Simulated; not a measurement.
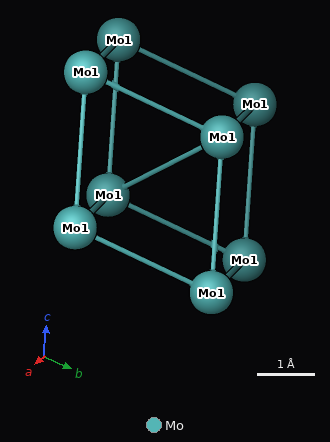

The structure (ball-and-stick view of the cell of the calculation, seen slightly off an axis; atoms are numbered from 1 in the order of the input). An atom can appear more than once, as a periodic image. Near neighbours in the periodic cell (some may lie outside the picture): Mo has 8 Mo at 2.76 Å.

# Mo: a failed or faulty run and its cure

System: Mo (I4/mmm, 1 atom in the cell).
Method of run 1: DFT, PBEsol, plane waves, PAW.

The structure derives from an entry of the Crystallography Open Database. Text and figures count atoms from 1; the logs count them from 0 in places.

### The input, run 1
```yaml
crystal:
  lattice:
    - [-1.6037697628, 1.6037697628, 1.5646534271]
    - [1.6037697628, -1.6037697628, 1.5646534271]
    - [1.6037697628, 1.6037697628, -1.5646534271]
  atoms:
    - { symbol: Mo, position: [0.0, 0.0, 0.0] }
basis:
  ecutwfc: 420
kpoints:
  mp_grid: { grid: [26, 26, 26] }
hamiltonian:
  xc: pbesol
scf:
  occupations: { method: gaussian, width: 0.15 }
  max_iter: 50
output:
  forces: true
  eigenvalues: true
  stress: true
magnetization:
  spin_polarized: 2.5
```

Launched with:
```bash
dft run input.yaml --threads 2 --pin off --max-ram 5120MiB --backend cpu --events-out ev --progress --plain --runs-dir out
```

Hardware: 2 threads of Arm Neoverse V1, 24 GiB of memory available, shared host.

### Output (run 1)
```
Error: YAML parse error: error: line 22 column 19: invalid boolean (strict mode expects true/false)
  --> <input>:22:19
   |
20 |   stress: true
21 | magnetization:
22 |   spin_polarized: 2.5
   |                   ^ invalid boolean (strict mode expects true/false)
```

> What should be changed in this input?

This input holds a deliberate fault: a value of the wrong type (`magnetization.spin_polarized`). The program refused the input: “YAML parse error: error: line 22 column 19: invalid boolean (strict mode expects true/false) --> <input>:22:19 | 20 | stress: true 21 | magnetization: 22 | spin_polarized: 2.5 | ^ invalid boolean (strict mode expects true/false)”

A run of the same system that converges differs from this input as follows (lines with − go, lines with + come):
```diff
-  max_iter: 50
-magnetization:
-  spin_polarized: 2.5
```

### Output, shortened to warnings, some set-up lines, iterations and results (run 2)
```
Basis set: ecut = 420 eV, 321 PW (Γ), exchange–correlation on 40×40×40 points (8 copies of the dense FFT grid, shifted against one another)
Symmetry: 16 space group operations
k-points: 1330 of 17576
Initial density: superposition of atomic densities (neutral atoms: chi_scale 0, normalization atom), corrected by the library's trained network
[...]
SCF iter   1: F=—  HF=-4897.438066 eV  |F-HF|=—  |Δ(HF+E_count)|=         —  Δρ=5.57e-3  dr2=4.00e-3  ethr=1.77e-3  ⟨swp⟩=5.0  Hψ=82319  notcnv=0
SCF iter   2: F=—  HF=-4897.436658 eV  |F-HF|=—  |Δ(HF+E_count)|=   1.41e-3  Δρ=1.92e-3  dr2=1.60e-4  ethr=2.86e-5  ⟨swp⟩=2.5  Hψ=32782  notcnv=0
SCF iter   3: F=—  HF=-4897.436653 eV  |F-HF|=—  |Δ(HF+E_count)|=   5.40e-6  Δρ=8.48e-4  dr2=2.92e-5  ethr=1.15e-6  ⟨swp⟩=1.9  Hψ=22005  notcnv=0
SCF iter   4: F=—  HF=-4897.436657 eV  |F-HF|=—  |Δ(HF+E_count)|=   4.61e-6  Δρ=4.30e-5  dr2=8.79e-8  ethr=2.09e-7  ⟨swp⟩=2.0  Hψ=22832  notcnv=0
SCF iter   5: F=-4897.436658 eV  HF=-4897.436658 eV  |F-HF|=7.64e-11  |Δ(HF+E_count)|=   8.46e-8  Δρ=6.57e-6  dr2=2.47e-9  ethr=6.28e-10  ⟨swp⟩=1.5  Hψ=16226  notcnv=0
SCF iter   6: F=-4897.436658 eV  HF=-4897.436658 eV  |F-HF|=1.73e-11  |Δ(HF+E_count)|=  6.28e-10  Δρ=1.07e-6  dr2=3.93e-11  ethr=1.77e-11  ⟨swp⟩=1.3  Hψ=46552  notcnv=0
SCF 1 converged in 6 iterations: F = -4897.436658 eV  dr2 = 3.93e-11
SCF converged after 6 iterations
Free energy (F): -4897.436658 eV
Harris-Foulkes:  -4897.436658 eV  (|F-HF|=1.73e-11)
Internal energy: -4897.429736 eV  (E = F + TS)
E sigma→0 (E₀):  -4897.433197 eV
Entropy (-TS):   -0.006921 eV (-6.921 meV/atom)
Fermi energy:    20.244372 eV
--- Per-component energies (eV) ---
  E_band       = -65.837339
  E_kinetic    = 439.414241
  E_local      = -806.129928  (includes V_loc(G=0)·N_el)
  E_nonlocal   = 144.258035
  E_hartree    = 264.663402
  E_xc         = -181.936774
  E_vxc        = -227.848157  (∫ρ·V_xc dr)
  E_paw        = -3143.605537  (= ΣΔE_a)
  E_vpaw       = -144.858321  (= ΣTr[D̂ρ^β])
  E_aug_tail   = 0.000038  (compensation charges beyond the density's cutoff)
  E_ewald      = -1614.302513
  E_core_change = 0.209299  (= ΣΔE_core)
  E_smearing   = -0.006921  (= −TS)
  E_closure    = -0.000000  (closes the sum)
  Σ components = -4897.436658   (vs F -4897.436658, Δ=0.00e0)
--- Forces (eV/Å), atoms counted from 1 ---
  atom   1  Mo    -0.00000000    -0.00000000     0.00000000
  max |Σ_I F_I| component: 2.47e-32 eV/Å
--- Stress (GPa, compression-positive) ---
      -14.748772       0.000000       0.000000
        0.000000     -14.748772      -0.000000
        0.000000       0.000000      -7.404569
  P = ⅓ Tr σ = -12.3007 GPa (-123.007 kbar)
```

### The two runs side by side

| quantity | run 1 | run 2 |
| --- | --- | --- |
| outcome | refused | converged |
| free energy per atom (eV) | – | −4897.4367 |
| gap on the mesh (eV) | – | 0.00 |
| pressure (GPa) | – | −12.30 |
| volume per atom (Å³) | – | 16.10 |
| largest force (eV/Å) | – | 0.000 |
| SCF iterations | – | 6 |
| irreducible k-points | – | 1330 |
| plane waves at Γ | – | 321 |

Notes on run 2: The cell is under a tension of 12.3 GPa at this level, so it is not at its volume of zero pressure.
